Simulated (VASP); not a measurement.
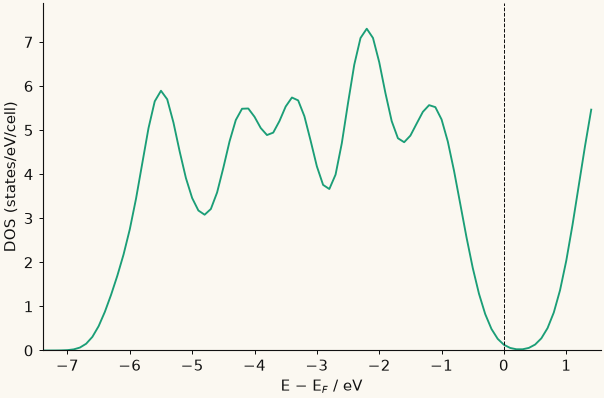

Density of states. Energies are counted from the Fermi level. The DOS curve is built from the levels of the k mesh with Gaussians 0.55 eV wide, which also blur the band edges; ripples of that width can come from the mesh.

The material is MoSe2, space group P6_3/mmc (No. 194), 6 atoms in the cell; a = 3.274 Å, c = 13.147 Å (hexagonal axes).

Level of theory: PBEsol, VASP PAW PBE potentials, release 64 (Mo_sv, Se), no spin polarisation, no spin-orbit coupling, 9×9×2 k mesh, 520 eV cutoff; code VASP 6.6.1.

Metal or insulator, going by the density of states?

Answer. There is a gap; over the k points computed it is 0.89 eV (indirect; the smallest direct gap on the k mesh is 1.49 eV).

Where is the tallest peak of the filled states in the window?

Answer. Within the window shown, the tallest peak of the filled states lies 2.1 eV under the valence-band top, at about 7.3 states per eV and cell.

The PAW data sets were made with another functional. Spin-orbit coupling is left out, which matters for Mo and Se. LDA, GGA and most meta-GGA functionals understate gaps. The cell was derived from a database entry in an earlier step, so it needn't be the measured one.

The PBEsol band structure behind this (6 atoms in its input) needed 2.5 min of wall time on 2 MPI ranks of AMD EPYC 9R45 (Zen 5). Command: `mpirun -np 2 vasp_std > vasp.out`. The host was shared, so the time is rough.
